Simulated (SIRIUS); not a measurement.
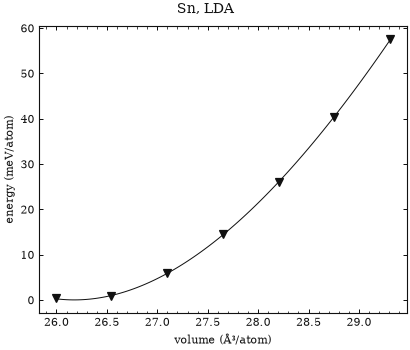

The figure shows the energy against volume for Sn, space group I4_1/amd (No. 141).

Structure:
```
Sn
1.0
    -2.94014    2.94014    1.59930
     2.94014   -2.94014    1.59930
     2.94014    2.94014   -1.59930
Sn
2
Direct
  0.00000 0.00000 0.00000
  0.75000 0.25000 0.50000
```

How it was computed, with SIRIUS 7.12.0: all-electron LAPW DFT, no spin polarisation; energies at scaled volumes of the given cell, shape and fractions fixed, counted from the fit's minimum, third-order Birch-Murnaghan fit. Level: LDA.

- k mesh: 9×9×9
- occupations: Fermi–Dirac
- smearing width: 0.05 eV
- potentials: all electron FP LAPW
- program settings: basis apw+lo standard, gk cutoff 3.31 1/bohr, pw cutoff 20 1/bohr

**How stiff is the solid, and where is its volume at rest?**

A third-order Birch–Murnaghan fit gives V0 = 26.18 Å³/atom, B0 = 62.2 GPa and B′ = 5.3.

Note: the atomic fractions, and in a volume scan the shape, are frozen while scaling, which makes layered, chain and framework solids too stiff.

The LDA equation of state behind this (2 atoms in its input) needed 8 min of wall time on one thread of Arm Neoverse V1. The host was shared with other jobs, which can slow a run.
